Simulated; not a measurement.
## Run report: LiMg$_{8}$O$_{8}$ (charge +1), molecular dynamics (part 4 of 5)

The same run, continued: LiMg$_{8}$O$_{8}$ (defect cell, 17 atoms in the cell, total charge +1); DFT PBE-D3(BJ), scalar-relativistic, plane waves, PAW, no spin polarisation; cutoff 420 eV, 2×2×2 k-mesh, Fermi–Dirac smearing of 0.02 eV. The structure derives from an entry of the Crystallography Open Database. It belongs to a series of runs on one base structure; here: dynamics from the start.

Geometry of the input (Å; fractional positions):
```
0.0000  4.3971  4.3971
4.3971  0.0000  4.3971
4.3971  4.3971  0.0000
Mg 0.0014  0.0002  -0.0010
O  0.2540  0.2528  0.2411
Mg 0.0014  0.0002  0.5003
O  0.2540  0.2528  0.7530
Mg -0.0355  0.5121  0.0122
O  0.2537  0.7490  0.2491
Mg 0.0014  0.4989  0.5003
O  0.2540  0.7410  0.7530
Mg 0.5132  -0.0367  0.0122
O  0.7502  0.2526  0.2491
Mg 0.5000  0.0002  0.5003
O  0.7422  0.2528  0.7530
Mg 0.5132  0.5121  0.0122
O  0.7502  0.7490  0.2491
Mg 0.5132  0.5121  0.4634
O  0.7502  0.7490  0.7527
Li 0.3760  0.3749  0.8750
```

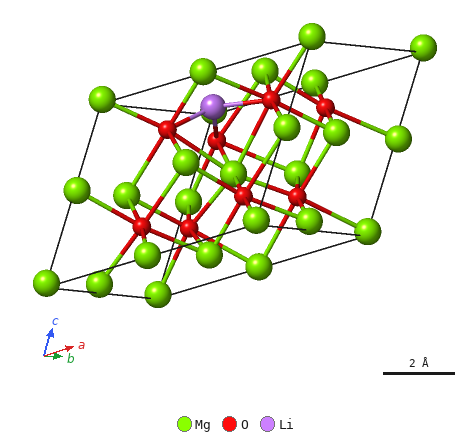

Fig. 1: The geometry at step 184 of the log (ball-and-stick view of the cell of the calculation, seen at an oblique angle).

**Trajectory as extended XYZ, continued**
```
17
Lattice="0.0000 4.3971 4.3971 4.3971 0.0000 4.3971 4.3971 4.3971 0.0000" Properties=species:S:1:pos:R:3:forces:R:3 step=136 time_fs=136.0 energy=-20167.90107 temperature=600.2
Mg   -0.1371    0.0766    0.2178    0.5983   0.7116  -0.8834
O     2.3590    2.3023    2.3286   -1.4121  -0.6643  -1.0269
Mg    2.1645    2.2417   -0.0126    0.0600  -0.2619  -0.0735
O     4.4638    4.3351    2.3699   -0.2192   0.3771  -1.3916
Mg    2.3014   -0.0241    2.0278    0.5115   0.0805   0.6008
O     4.1590    2.2126    4.5407    1.9372  -0.4232  -0.0328
Mg    4.5463    2.1807    2.1555   -1.1527  -0.4933   0.1838
O     6.5971    4.4054    4.2663   -0.6298  -0.1309   0.2489
Mg   -0.0961    2.5142    2.2647   -1.0831   0.5239  -1.9175
O     2.1560    4.4677    4.4312    0.0293   0.4928  -0.1815
Mg    2.2036    4.3703    2.1157   -0.6008   0.5507   0.4452
O     4.4605    6.8674    4.2434   -0.2587  -1.2115   0.5869
Mg    2.1816    2.3812    4.3886    0.8659   0.2196   0.8410
O     4.4141    4.4636    6.4049   -0.1725   0.2571   0.0186
Mg    4.2406    4.1965    4.3164   -0.6329  -0.9211   1.9753
O     6.5408    6.4819    6.5287    0.5540   0.9647   0.5795
Li    5.3210    5.5303    3.3110    1.6055  -0.0718   0.0271
17
Lattice="0.0000 4.3971 4.3971 4.3971 0.0000 4.3971 4.3971 4.3971 0.0000" Properties=species:S:1:pos:R:3:forces:R:3 step=143 time_fs=143.0 energy=-20168.01911 temperature=613.6
Mg   -0.1368    0.0622    0.1793    0.5116   0.8795  -0.8478
O     2.3428    2.2577    2.2833   -1.0429  -0.1523  -0.8580
Mg    2.1727    2.2721    0.0269    0.0023  -0.4209  -0.2097
O     4.5004    4.3678    2.3863   -0.8867  -0.0995  -1.7874
Mg    2.2702    0.0129    2.0291    0.7635   0.2472   0.5535
O     4.2450    2.1860    4.4618    1.1795  -0.2523   0.3353
Mg    4.5721    2.2471    2.1385   -1.5494  -0.8458   0.2671
O     6.5972    4.4081    4.1898   -0.2492  -0.3320   0.8576
Mg   -0.1305    2.5020    2.2259   -0.5555  -0.0785  -1.1535
O     2.1656    4.4529    4.4234    0.2266   0.4912  -0.2010
Mg    2.1456    4.3622    2.1539   -0.2694   0.5512   0.3369
O     4.4901    6.8903    4.2211   -0.4667  -1.2844   0.6229
Mg    2.2107    2.4053    4.4182    0.4668  -0.4033   0.0763
O     4.4611    4.4617    6.3966   -0.5953   0.0446  -0.1375
Mg    4.2273    4.1558    4.3478   -0.4292  -0.4580   1.4909
O     6.5078    6.4778    6.4908    1.3489   0.9490   0.4926
Li    5.3227    5.4596    3.3657    1.5453   1.1644   0.1617
17
Lattice="0.0000 4.3971 4.3971 4.3971 0.0000 4.3971 4.3971 4.3971 0.0000" Properties=species:S:1:pos:R:3:forces:R:3 step=150 time_fs=150.0 energy=-20168.21232 temperature=758.6
Mg   -0.1247    0.0585    0.1224    0.4454   0.6926  -0.5980
O     2.3118    2.1895    2.2296   -0.6186   0.5799  -0.4287
Mg    2.1706    2.3019    0.0648    0.0994  -0.5976  -0.4867
O     4.5268    4.4086    2.3376   -1.0136  -0.0152  -0.9289
Mg    2.2472    0.0579    2.0346    0.6094   0.1180   0.2535
O     4.3514    2.1680    4.3810    0.1932  -0.0567   0.5707
Mg    4.5717    2.2971    2.1290   -1.2645  -0.8461   0.1522
O     6.5879    4.3922    4.1249    0.3779  -0.4399   1.4533
Mg   -0.1794    2.4887    2.1723   -0.0901  -0.8436  -0.0954
O     2.1608    4.4609    4.4055    0.5425   0.1385  -0.1938
Mg    2.0900    4.3611    2.1916    0.3794   0.5930   0.2520
O     4.5230    6.8733    4.2174   -0.6306  -0.8441   0.5339
Mg    2.2443    2.4247    4.4396    0.1430  -0.5634  -0.1438
O     4.4942    4.4641    6.3875   -1.0237  -0.2535  -0.1029
Mg    4.2103    4.1126    4.3991    0.2731   0.8339  -0.0118
O     6.5180    6.4827    6.4674    1.4113   0.8782   0.2586
Li    5.4065    5.4937    3.4228    0.1666   0.6261  -0.4842
17
Lattice="0.0000 4.3971 4.3971 4.3971 0.0000 4.3971 4.3971 4.3971 0.0000" Properties=species:S:1:pos:R:3:forces:R:3 step=157 time_fs=157.0 energy=-20167.97301 temperature=654.9
Mg   -0.1006    0.0862    0.0709    0.2434  -0.0342  -0.2558
O     2.2745    2.1470    2.1725   -0.2169   1.1425   0.3076
Mg    2.1629    2.3242    0.0985    0.5873  -0.5867  -0.7911
O     4.5162    4.4524    2.2756   -0.7761  -0.0069  -0.2826
Mg    2.2404    0.1076    2.0466    0.3188  -0.3358  -0.0083
O     4.4725    2.1677    4.3204   -0.9396  -0.0422   0.6303
Mg    4.5536    2.3367    2.1309   -0.6364  -0.6750  -0.3014
O     6.5807    4.3565    4.1078    0.5874   0.0076   1.4002
Mg   -0.2353    2.4656    2.1041    0.5421  -1.3488   1.1310
O     2.1505    4.4737    4.3796    0.7996  -0.2658  -0.0566
Mg    2.0390    4.3758    2.2486    0.9651   0.6058  -0.1164
O     4.5285    6.8437    4.2334   -0.5574  -0.1985   0.4253
Mg    2.2869    2.4432    4.4483   -0.4638  -0.5628  -0.0384
O     4.4884    4.4752    6.3760   -1.2111  -0.5118   0.1595
Mg    4.1999    4.0707    4.4488    1.0199   2.3578  -1.2377
O     6.5639    6.4910    6.4489    0.7202   0.8350  -0.0202
Li    5.4915    5.5781    3.4595   -0.9823  -0.3801  -0.9452
17
Lattice="0.0000 4.3971 4.3971 4.3971 0.0000 4.3971 4.3971 4.3971 0.0000" Properties=species:S:1:pos:R:3:forces:R:3 step=164 time_fs=164.0 energy=-20167.61197 temperature=481.2
Mg   -0.0612    0.1114    0.0302   -0.1273  -0.5795   0.0401
O     2.2443    2.1564    2.1293   -0.0039   1.0760   0.9811
Mg    2.1550    2.3469    0.1142    1.2406  -0.5386  -0.9196
O     4.4825    4.4854    2.2043   -0.2963  -0.0127   0.1284
Mg    2.2485    0.1428    2.0651    0.3031  -0.8107  -0.1967
O     4.5859    2.1706    4.2735   -2.1275   0.1235   0.6068
Mg    4.5228    2.3559    2.1294   -0.1729  -0.4450  -0.6545
O     6.5935    4.3160    4.1344    0.2265   1.0380   0.6755
Mg   -0.2755    2.4145    2.0657    1.3490  -1.1552   1.5873
O     2.1560    4.4771    4.3503    0.8904  -0.4457   0.3148
Mg    2.0010    4.4172    2.3097    1.3123   0.4216  -0.7862
O     4.5193    6.8108    4.2600   -0.2757   0.0579   0.2781
Mg    2.3149    2.4670    4.4486   -1.0578  -0.8954   0.0179
O     4.4672    4.4881    6.3683   -1.1906  -0.6385   0.5945
Mg    4.2112    4.0673    4.4876    1.4189   2.8027  -1.7980
O     6.6278    6.5021    6.4547   -0.4695   0.8260  -0.3761
Li    5.5051    5.6291    3.4113   -1.0193  -0.8246  -0.4936
17
Lattice="0.0000 4.3971 4.3971 4.3971 0.0000 4.3971 4.3971 4.3971 0.0000" Properties=species:S:1:pos:R:3:forces:R:3 step=170 time_fs=170.0 energy=-20167.59235 temperature=492.1
Mg   -0.0259    0.1288    0.0073   -0.3593  -0.8417   0.1330
O     2.2205    2.1888    2.1139   -0.0548   0.7085   1.1827
Mg    2.1591    2.3636    0.1073    1.5731  -0.6061  -0.8270
O     4.4424    4.5199    2.1551    0.1290  -0.0002   0.3839
Mg    2.2550    0.1691    2.0739    0.5795  -1.1823  -0.3822
O     4.6386    2.1840    4.2361   -2.6559   0.2148   0.6634
Mg    4.5076    2.3509    2.1290   -0.0968  -0.1867  -0.7975
O     6.6140    4.2924    4.1696   -0.1516   1.8296   0.1208
Mg   -0.2768    2.3594    2.0551    1.6323  -0.5567   1.3198
O     2.1724    4.4523    4.3382    0.7798  -0.1859   0.4708
Mg    1.9860    4.4580    2.3314    1.3317   0.1594  -1.1242
O     4.5188    6.7886    4.2961   -0.1201  -0.0785   0.0138
Mg    2.3274    2.4618    4.4525   -1.2280  -0.9948  -0.0962
O     4.4273    4.5114    6.3688   -0.7589  -0.6866   0.9560
Mg    4.2387    4.1084    4.5003    1.2074   2.2680  -1.7489
O     6.6627    6.5309    6.4658   -1.1710   0.6701  -0.4433
Li    5.4688    5.6260    3.3428   -0.6365  -0.5307   0.1751
17
Lattice="0.0000 4.3971 4.3971 4.3971 0.0000 4.3971 4.3971 4.3971 0.0000" Properties=species:S:1:pos:R:3:forces:R:3 step=177 time_fs=177.0 energy=-20167.98895 temperature=742.4
Mg    0.0077    0.1396   -0.0081   -0.5059  -0.7665   0.0749
O     2.1854    2.2371    2.1494   -0.1750   0.2591   0.7205
Mg    2.1927    2.3777    0.0822    1.0116  -0.6101  -0.5941
O     4.3923    4.5680    2.1057    0.3890  -0.2196   0.5522
Mg    2.2838    0.1938    2.0723    0.8361  -1.4897  -0.5111
O     4.6283    2.2041    4.2135   -2.1178   0.3612   0.7342
Mg    4.4862    2.3313    2.1107   -0.0671   0.0913  -0.4918
O     6.6463    4.2994    4.2050   -0.6372   2.1374  -0.1912
Mg   -0.2480    2.2928    2.0583    0.8390   0.5326   0.2951
O     2.2150    4.4225    4.3503    0.2960   0.2957   0.2197
Mg    1.9876    4.5184    2.3372    1.1137  -0.1997  -1.1600
O     4.5135    6.7529    4.3209   -0.1656  -0.3023  -0.2174
Mg    2.3173    2.4324    4.4383   -0.7788  -0.7636  -0.1509
O     4.3536    4.5415    6.3775    0.2385  -0.6353   1.1303
Mg    4.2895    4.2039    4.4832    0.5190   0.8730  -1.0089
O     6.6594    6.5840    6.4736   -1.0704   0.4077  -0.2837
Li    5.3930    5.5847    3.2495    0.2746   0.0286   0.8821
17
Lattice="0.0000 4.3971 4.3971 4.3971 0.0000 4.3971 4.3971 4.3971 0.0000" Properties=species:S:1:pos:R:3:forces:R:3 step=184 time_fs=184.0 energy=-20168.23746 temperature=892.1
Mg    0.0222    0.1268   -0.0279   -0.4104  -0.3148  -0.0471
O     2.1482    2.2964    2.2138   -0.1904  -0.3364  -0.0741
Mg    2.2520    2.3747    0.0390   -0.0342  -0.2837  -0.2816
O     4.3555    4.6009    2.0761    0.2818  -0.5657   0.4502
Mg    2.3342    0.1829    2.0654    0.3913  -1.2465  -0.4802
O     4.5612    2.2371    4.1991   -1.0659   0.2073   0.8218
Mg    4.4668    2.3076    2.0774   -0.1892   0.3071   0.1429
O     6.6497    4.3546    4.2240   -0.8561   1.6062  -0.1680
Mg   -0.2132    2.2391    2.0531    0.0577   1.6594  -0.7134
O     2.2575    4.3990    4.3751   -0.2182   0.8235  -0.1930
Mg    2.0186    4.5972    2.3223    0.8082  -0.8478  -0.8721
O     4.4941    6.6993    4.3157   -0.3981  -0.2899  -0.1464
Mg    2.3033    2.3980    4.4134   -0.0960  -0.3082  -0.2545
O     4.2948    4.5477    6.4013    1.3274  -0.4426   0.8531
Mg    4.3543    4.3007    4.4392   -0.3995  -0.5782   0.2820
O     6.6172    6.6497    6.4851   -0.3799   0.0816  -0.1019
Li    5.3360    5.5342    3.2048    1.3714   0.5286   0.7822
17
Lattice="0.0000 4.3971 4.3971 4.3971 0.0000 4.3971 4.3971 4.3971 0.0000" Properties=species:S:1:pos:R:3:forces:R:3 step=191 time_fs=191.0 energy=-20168.13853 temperature=901.5
Mg    0.0362    0.0872   -0.0504   -0.2824   0.3129  -0.1347
O     2.1039    2.3365    2.2755   -0.1429  -0.6338  -0.8368
Mg    2.3088    2.3620   -0.0046   -0.9134   0.0841  -0.0257
O     4.3225    4.6124    2.0800    0.1658  -0.6946   0.2569
Mg    2.3938    0.1363    2.0482   -0.5966  -0.8396  -0.4001
O     4.4495    2.2688    4.2028   -0.0495   0.0116   0.8428
Mg    4.4417    2.2902    2.0467   -0.3326   0.3875   0.8664
O     6.6072    4.4649    4.2210   -0.5974   0.4462   0.0864
Mg   -0.1694    2.2069    2.0285   -0.1326   2.2170  -1.2168
O     2.2869    4.4020    4.3841   -0.6234   1.0499  -0.3565
Mg    2.0723    4.6659    2.3042    0.4358  -1.3929  -0.5918
O     4.4511    6.6332    4.3256   -0.4455   0.0605  -0.1538
Mg    2.2922    2.3578    4.3968    0.5418   0.3112  -0.2697
O     4.2700    4.5417    6.4494    2.2783  -0.2899   0.4531
Mg    4.4081    4.3826    4.3861   -1.4140  -1.8643   1.5188
O     6.5549    6.7185    6.4894    0.3627  -0.2376   0.1413
Li    5.3547    5.4908    3.2188    1.7460   1.0718  -0.1799
17
Lattice="0.0000 4.3971 4.3971 4.3971 0.0000 4.3971 4.3971 4.3971 0.0000" Properties=species:S:1:pos:R:3:forces:R:3 step=198 time_fs=198.0 energy=-20167.99282 temperature=921.4
Mg    0.0534    0.0507   -0.0889   -0.1630   0.6971   0.0845
O     2.0662    2.3762    2.3163    0.0944  -0.6050  -1.4900
Mg    2.3439    2.3428   -0.0276   -1.3976   0.1508   0.0219
O     4.2911    4.5889    2.0909    0.3657  -0.1333   0.2112
Mg    2.4417    0.0753    2.0204   -1.2752  -0.6335  -0.2838
O     4.3316    2.2860    4.2370    0.8315   0.0193   0.7612
Mg    4.4038    2.2738    2.0303   -0.3085   0.6324   1.3038
O     6.5603    4.5962    4.2171    0.0903  -0.9017   0.5220
Mg   -0.1290    2.2165    1.9874   -0.0559   1.6956  -1.0588
O     2.2857    4.4266    4.3903   -0.7102   1.0434  -0.3647
Mg    2.1353    4.7126    2.2795    0.1801  -1.6118  -0.3336
O     4.3951    6.5789    4.3234   -0.1783   0.5309  -0.1332
Mg    2.2883    2.3225    4.3892    0.8440   1.1159   0.1227
O     4.2965    4.5409    6.5116    2.1930  -0.2433   0.1515
Mg    4.4388    4.4310    4.3699   -1.7236  -2.0881   1.2755
O     6.4797    6.7791    6.5046    0.9520  -0.5248   0.2430
Li    5.4755    5.5272    3.2224    0.2614   0.8561  -1.0331
17
Lattice="0.0000 4.3971 4.3971 4.3971 0.0000 4.3971 4.3971 4.3971 0.0000" Properties=species:S:1:pos:R:3:forces:R:3 step=205 time_fs=205.0 energy=-20167.78303 temperature=775.8
Mg    0.0616    0.0213   -0.1310   -0.1045   0.6916   0.5052
O     2.0412    2.4163    2.3104    0.7667  -0.1454  -2.0216
Mg    2.3462    2.3225   -0.0528   -1.3881   0.1326   0.0503
O     4.2632    4.5595    2.0924    0.6409   0.3146   0.0515
Mg    2.4681    0.0032    1.9813   -1.1485  -0.2581   0.0278
O     4.2323    2.3024    4.2973    1.7998   0.1619   0.2537
Mg    4.3616    2.2720    2.0407   -0.1421   0.7948   1.1032
O     6.5175    4.7008    4.2499    0.5505  -1.9033   0.4744
Mg   -0.0936    2.2537    1.9251   -0.0551   0.9079  -0.3385
O     2.2468    4.4532    4.3786   -0.4700   0.9218  -0.1774
Mg    2.1948    4.7347    2.2534   -0.1401  -1.5424  -0.3385
O     4.3459    6.5276    4.3051    0.0588   1.0299  -0.0193
Mg    2.3037    2.3051    4.3780    0.2581   1.7092   0.6711
O     4.3740    4.5356    6.5728    0.7824  -0.1924  -0.2925
Mg    4.4367    4.4408    4.3795   -1.0641  -1.2767   0.3017
O     6.4258    6.8322    6.5168    1.1876  -0.8606   0.3457
Li    5.5985    5.6277    3.1617   -1.5324  -0.4854  -0.5967
17
Lattice="0.0000 4.3971 4.3971 4.3971 0.0000 4.3971 4.3971 4.3971 0.0000" Properties=species:S:1:pos:R:3:forces:R:3 step=211 time_fs=211.0 energy=-20167.64816 temperature=717.3
Mg    0.0667    0.0057   -0.1567   -0.2358   0.4541   0.9093
O     2.0412    2.4583    2.2635    1.1666   0.0428  -1.9097
Mg    2.3221    2.3144   -0.0768   -1.0210   0.1552   0.0625
O     4.2642    4.5360    2.0898    0.7915   0.5069   0.0185
Mg    2.4821   -0.0604    1.9460   -1.0174   0.2704   0.5333
O     4.1921    2.3175    4.3462    2.2090   0.4006  -0.5748
Mg    4.3260    2.2816    2.0689    0.0975   0.7997   0.5984
O     6.5086    4.7498    4.2982    0.2842  -1.8953  -0.1840
Mg   -0.0613    2.2988    1.8595   -0.1775   0.3604   0.7805
O     2.1933    4.4932    4.3716   -0.0002   0.4877  -0.0048
Mg    2.2291    4.7258    2.2272   -0.2960  -1.2578  -0.4478
O     4.3087    6.5130    4.2859    0.2900   1.1093   0.0820
Mg    2.3161    2.3156    4.3657   -0.7292   1.4622   0.7159
O     4.4586    4.5308    6.6168   -0.5964  -0.1631  -0.8732
Mg    4.4106    4.4222    4.4012   -0.2316  -0.1956  -0.4085
O     6.4101    6.8389    6.5488    1.1549  -0.8803   0.1696
Li    5.6169    5.6914    3.0733   -1.6884  -1.6573   0.5329
17
Lattice="0.0000 4.3971 4.3971 4.3971 0.0000 4.3971 4.3971 4.3971 0.0000" Properties=species:S:1:pos:R:3:forces:R:3 step=218 time_fs=218.0 energy=-20167.57880 temperature=685.1
Mg    0.0509   -0.0218   -0.1619   -0.3107   0.2962   1.0337
O     2.0516    2.5084    2.1752    0.8129  -0.8459  -0.6591
Mg    2.2770    2.3227   -0.0921   -0.5122   0.0997   0.2381
O     4.2953    4.5158    2.0611    0.5995   0.5286   0.2349
Mg    2.4883   -0.1322    1.9187   -0.9797   1.1779   1.0677
O     4.2090    2.3537    4.3834    1.5621   0.5129  -1.6708
Mg    4.2956    2.2992    2.1071    0.3105   0.5573   0.0343
O     6.5179    4.7597    4.3517    0.1035  -1.3433  -0.8152
Mg   -0.0369    2.3461    1.8115    0.0264   0.1004   2.0835
O     2.1238    4.5664    4.3905    0.7224  -0.3183  -0.0885
Mg    2.2655    4.7046    2.1883   -0.5314  -0.8786  -0.4539
O     4.2924    6.5179    4.2734    0.3600   0.9336   0.0386
Mg    2.3270    2.3664    4.3521   -1.6126   0.3396   0.0703
O     4.5445    4.5278    6.6443   -1.7947  -0.1420  -1.2598
Mg    4.3714    4.3928    4.4311    0.4774   0.9477  -0.6270
O     6.4099    6.8310    6.5959    1.1035  -0.9061  -0.2315
Li    5.5308    5.6513    2.9997   -0.3371  -1.0597   1.0046
17
Lattice="0.0000 4.3971 4.3971 4.3971 0.0000 4.3971 4.3971 4.3971 0.0000" Properties=species:S:1:pos:R:3:forces:R:3 step=225 time_fs=225.0 energy=-20167.51298 temperature=689.5
Mg    0.0154   -0.0483   -0.1404   -0.2186   0.3518   0.7072
O     2.0721    2.5287    2.0742    0.5815  -1.3906   0.5116
Mg    2.2330    2.3328   -0.1112   -0.1868  -0.0117   0.5276
O     4.3337    4.5159    2.0474    0.0877   0.0904   0.2051
Mg    2.4817   -0.1637    1.9119   -0.9078   1.5102   1.2237
O     4.2606    2.3993    4.3719    0.4554   0.3564  -1.4967
Mg    4.2733    2.3229    2.1532    0.5442   0.1436  -0.3365
O     6.5363    4.7217    4.3907    0.1100  -0.6184  -1.2362
Mg   -0.0129    2.3945    1.8202    0.2551   0.0179   2.0235
O     2.0573    4.6261    4.4128    1.2864  -1.1105  -0.1934
Mg    2.2989    4.6634    2.1452   -0.8767  -0.3881  -0.3131
O     4.2996    6.5177    4.2646    0.4525   0.7992  -0.0372
Mg    2.3262    2.4269    4.3421   -1.7570  -0.6530  -0.3256
O     4.5795    4.5129    6.6450   -2.2772  -0.0784  -1.1712
Mg    4.3482    4.3959    4.4405    0.6053   1.3338  -0.1602
O     6.4360    6.8024    6.6554    0.9788  -0.5730  -0.9668
Li    5.4346    5.5292    2.9884    0.8673   0.2205   1.0383
```

The PBE-D3(BJ) dynamics run behind this (17 atoms in its input) took 10 min of wall time on one thread of Intel Xeon Platinum 8559C (Emerald Rapids), with a peak memory of 0.56 GiB. The command was `dft run input.yaml --threads 1 --pin off --max-ram 3072MiB --backend cpu --events-out ev --progress --plain --runs-dir out`. The host was shared, so the time is rough. The program was a development build.
